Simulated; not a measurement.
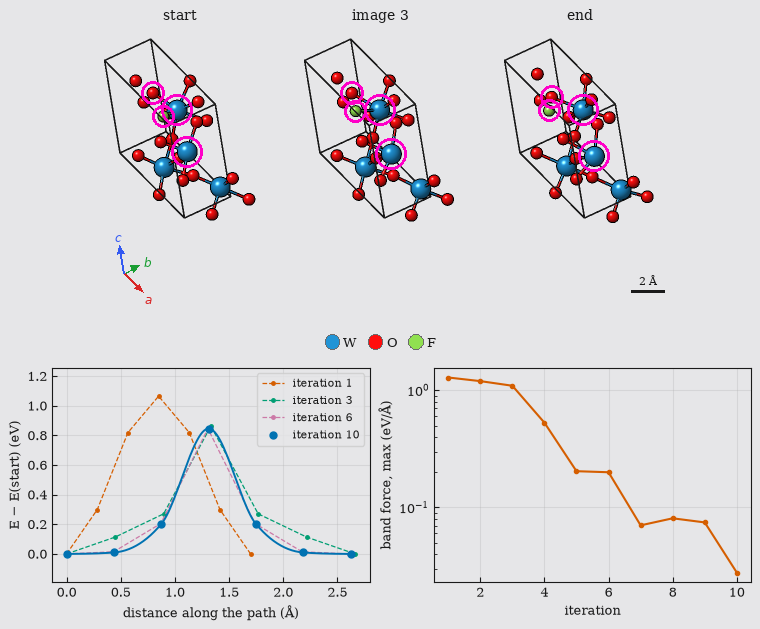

A search for the minimum-energy path of a defect cell of composition W$_{4}$O$_{12}$F (cell charge −1) (17 atoms in the cell) by the nudged elastic band. Images are numbered from 0 (start) to 6 (end). The plot follows the band through its iterations. A ball-and-stick model of the simulation cell (origin moved), seen slightly off an axis. The atoms that move most are ringed. Bonds to atoms that aren't drawn are left out.

Theory: DFT PBE, scalar-relativistic, plane waves, PAW.

Input file:
```yaml
crystal:
  lattice:
    - [-3.8261309343, 3.8261309343, 3.8261309343]
    - [3.8261309343, -3.8261309343, 3.8261309343]
    - [3.8261309343, 3.8261309343, -3.8261309343]
  atoms:
    - { symbol: W, position: [-0.0144692226, 0.4672061759, 0.4960996402] }
    - { symbol: W, position: [0.5010043517, -0.0749231194, 0.4989768581] }
    - { symbol: W, position: [0.5039209258, 0.4701027362, -0.0135985658] }
    - { symbol: W, position: [0.013603961, -0.0173040273, 0.0144769712] }
    - { symbol: O, position: [0.2328190765, 0.7871097927, 0.5275138368] }
    - { symbol: O, position: [0.7330451716, 0.2375794649, 0.476881317] }
    - { symbol: O, position: [0.743777326, 0.7667903672, -0.0006862235] }
    - { symbol: O, position: [0.2683343969, 0.2444735054, 0.0006862235] }
    - { symbol: O, position: [0.2353868213, 0.4771513812, 0.7316796178] }
    - { symbol: O, position: [0.7977007843, 0.0552749358, 0.7671703999] }
    - { symbol: O, position: [0.758588012, 0.5240210961, 0.2562249385] }
    - { symbol: O, position: [0.2468704982, 0.0055264946, 0.2669364355] }
    - { symbol: O, position: [-0.0006924121, 0.7427783212, 0.764603709] }
    - { symbol: O, position: [0.523104465, 0.2596853927, 0.7531069467] }
    - { symbol: O, position: [0.4725204652, 0.7585913245, 0.2022782749] }
    - { symbol: O, position: [0.0006924121, 0.2664627698, 0.2414306068] }
    - { symbol: F, position: [0.5009816927, 0.6270909791, 0.4989681879] }
total_charge: -1
basis:
  ecutwfc: 420
  xc_grid: 2
kpoints:
  mp_grid: { grid: [3, 3, 3], shift: [0.0, 0.0, 0.0] }
hamiltonian:
  xc: pbe
scf:
  occupations: { method: gaussian, width: 0.02 }
output:
  forces: true
neb:
  images: 5
  f_tol: 0.05
  max_iterations: 70
  order_check: false
  final_atoms:
    - { symbol: W, position: [0.0749231194, 0.4989956483, 0.5010231419] }
    - { symbol: W, position: [0.5327938241, 0.0144692226, 0.5039003598] }
    - { symbol: W, position: [0.5298972638, 0.4960790742, 0.0135985658] }
    - { symbol: W, position: [0.0173040273, -0.013603961, -0.0144769712] }
    - { symbol: O, position: [0.2128902073, 0.7671809235, 0.4724861632] }
    - { symbol: O, position: [0.7624205351, 0.2669548284, 0.523118683] }
    - { symbol: O, position: [0.7555264946, 0.7316656031, -0.0006862235] }
    - { symbol: O, position: [0.2332096328, 0.256222674, 0.0006862235] }
    - { symbol: O, position: [0.2414086755, 0.5274795348, 0.7977217251] }
    - { symbol: O, position: [0.7335372302, -0.0006924121, 0.7585693932] }
    - { symbol: O, position: [0.7403146073, 0.476895535, 0.2468930533] }
    - { symbol: O, position: [0.2572216788, 0.0006924121, 0.235396291] }
    - { symbol: O, position: [-0.0055264946, 0.7531295018, 0.7330635645] }
    - { symbol: O, position: [0.4759789039, 0.241411988, 0.7437750615] }
    - { symbol: O, position: [0.5228486188, 0.7646131787, 0.2683203822] }
    - { symbol: O, position: [-0.0552749358, 0.2022992157, 0.2328296001] }
    - { symbol: F, position: [0.3729090209, 0.4990183073, 0.5010318121] }
```

Launched with:
```bash
dft run input.yaml --threads 4 --pin off --max-ram 10240MiB --backend cpu --events-out ev --progress --plain --runs-dir out
```

Q: Judge this run.

A: The run is converged, with reservations. The band converged in 10 iterations. The largest component of the band force went from 1.3 to 0.028 eV/Å. The climbing image converged on the top of the path. Its curvatures weren't checked. The first iteration put the highest image at 1.06 eV. The two ends have the same energy, and the highest point, image 3, lies 0.85 eV above the start.

Limits of the set-up: the periodic images lie only 6.6 Å apart, so the values are limited by the cell's size; the cell is charged, on a uniform background, and energies carry no finite-size correction.

Timing: the PBE path search behind this (17 atoms in its input) took 13 min (wall time) on 4 threads of Intel Xeon at 2.5 GHz (Skylake/Cascade Lake), with a peak memory of 1.7 GiB. The host was shared, and the program was a development build.
